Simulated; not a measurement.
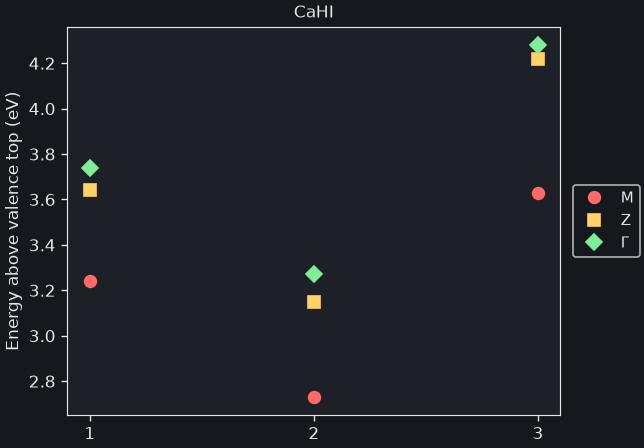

Lowest conduction level at each named k point, counted from the valence-band top at Z, by several methods on one cell of CaHI, space group P4/nmm (No. 129), 6 atoms in the cell, relaxed with r2SCAN+rVV10, then under +5.45 % epitaxial xy strain; a = 4.220 Å, c = 8.178 Å (tetragonal axes). All runs are without spin-orbit coupling and carry no moments. Points keep the names that they have in the unstrained cell. The names follow the standardised cell of this lattice; in reduced coordinates of the cell that was run, M is (0.5, 0.5, 0) and Z is (0, 0, 0.5).

**Which column is which method? They are r2SCAN, PBE and HSE06.**

1 is r2SCAN; 2 is PBE; 3 is HSE06.

```
method  program  M (eV)  Z (eV)  Γ (eV)
   PBE  unnamed    2.73    3.15    3.27
r2SCAN  unnamed    3.24    3.64    3.74
 HSE06  unnamed    3.63    4.22    4.28
```

**Does HSE06 shift these levels rigidly from PBE?**

The shifts are +0.90 eV at M, +1.07 eV at Z and +1.01 eV at Γ, and at points that aren't plotted +1.15 eV (X), +1.28 eV (R) and +0.95 eV (A): over the named points that both runs hold, a spread of 0.38 eV on a mean of 1.06 eV, so one shift doesn't describe them.

Settings. PBE: built-in PAW set, 6×6×4 k mesh, 420 eV cutoff, Fermi-Dirac smearing of 0.02 eV. r2SCAN: built-in PAW set, 6×6×4 k mesh, 500 eV cutoff, fixed occupations. HSE06: built-in PAW set, 4×4×2 k mesh, 420 eV cutoff, fixed occupations.

Spin-orbit coupling is left out, which matters for I. LDA, GGA and most meta-GGA functionals understate gaps. r2SCAN and HSE06: the PAW data sets were made with another functional. HSE06: the k mesh is thin for exact exchange. The names follow the standardised cell of this lattice; in reduced coordinates of the cell that was run, X is (0, 0.5, 0), R is (0, 0.5, 0.5) and A is (0.5, 0.5, 0.5).

Wall time of the runs with 6 atoms in the input: PBE single point, 2.6 s; r2SCAN single point, 5.4 s; HSE06 single point, 36 s. They ran on 4 threads of Arm Neoverse V2. Launch command: `dft run input.yaml --threads 4 --pin off --max-ram 4608MiB --backend cpu --events-out ev --progress --plain --runs-dir out`. This isn't a like-for-like benchmark. The hosts were shared, and the program was a development build.
